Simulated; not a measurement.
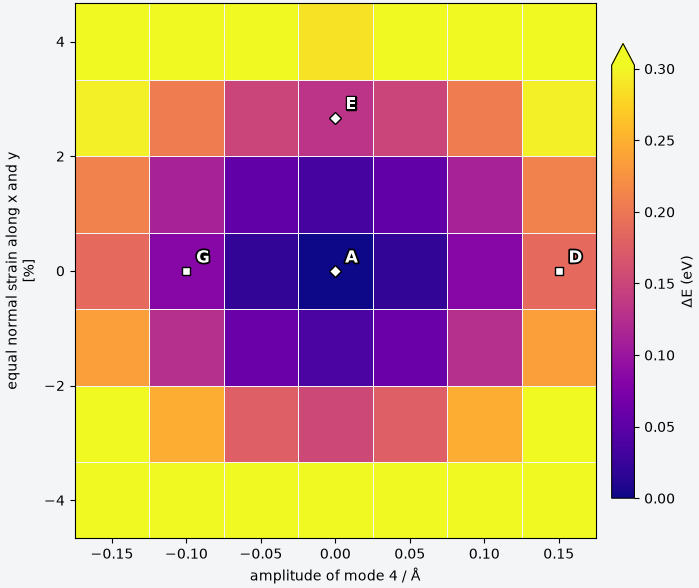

Al3Ru2 (I4/mmm, No. 139; 5 atoms in the cell). The energy is mapped over a normal mode and a strain (zone-centre modes of the 5-atom cell of this scan) (x along [1 0 0], y along [0 1 0], z along [0 0 1] of the conventional cell). The first coordinate is: amplitude of mode 4 (145 cm⁻¹), largest displacement in the unstrained cell; the second: equal normal strain along x and y. Nothing is relaxed (the pattern is fixed in fractional coordinates). Grid: 7 × 7 points; 28 points were computed and 21 follow by symmetry. Points are written as (first, second). Energies: eV per cell, counted from the lowest grid point. Method: DFT PBEsol, scalar-relativistic, plane waves, PAW. Settings: cutoff 420 eV, k-mesh 18×18×18, gaussian smearing 0.15 eV, no spin polarisation.

Drawn: one coloured cell a grid point, one colour for all values above the top of the scale, lettered points.

Is G the lowest point of the computed grid?

Answer. No. G lies 0.083 eV above the lowest grid point, which is at (0.00 Å, 0.00 %).

Rank the lettered points by energy, lowest first.

Answer. A (0.000 eV), G (0.083 eV), E (0.132 eV), D (0.188 eV).

PAW datasets: the set soft_1.

The run behind this (5 atoms in its input) took 28 min of wall time on 4 threads of Arm Neoverse N1. Command: `dft run input.yaml --threads 4 --pin off --max-ram 8192MiB --backend cpu --events-out ev --progress --plain --runs-dir out`. The host was shared with other jobs. The program was a development build.
